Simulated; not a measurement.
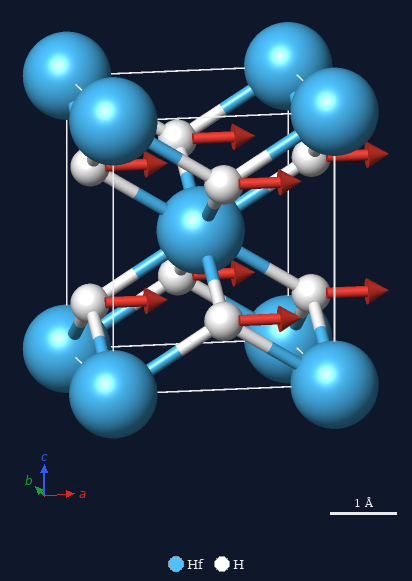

Phonons of crystalline HfH2, space group I4/mmm (No. 139), at the zone centre. The optical levels lie at 1081 (×2), 1147, 1254 (×2), 1364 cm⁻¹. One mode is drawn. The red arrows give the relative displacements of the atoms. The picture is a ball-and-stick view of the conventional cell (2 times the calculation's cell), seen slightly off an axis. Lengths and directions refer to the drawn axes.

All numbers below come from an electronic-structure code, DFT PBEsol, scalar-relativistic, plane waves, PAW. (plane-wave cutoff 420 eV; k-point mesh 16 × 16 × 16; occupations fermi dirac; smearing width 0.15 eV; no spin polarisation)

The frequencies depend somewhat on the k-mesh and the smearing.

> Which of these frequencies is the drawn mode's?

The level at 1081 cm⁻¹. This is the E_u mode (doubly degenerate; one member of the set is drawn), the lowest optical level, infrared-active by symmetry. The Hf atoms hardly move; the H sublattice moves as a whole against them, along a; it stretches the shortest H–Hf bonds (2.03 Å); the kinetic energy is shared as H 99 %, Hf 1 %. The crystal is a metal, so free carriers screen the infrared response.

Cost: a run of the PBEsol phonon calculation behind this took 64 s on one thread of Intel Xeon 6975P-C (Granite Rapids), with a peak memory of 1.2 GiB. The command was `dft run input.yaml --threads 1 --pin off --max-ram 3072MiB --backend cpu --events-out ev --progress --plain --runs-dir out`. The host was shared, so the time is rough. The program was a development build.
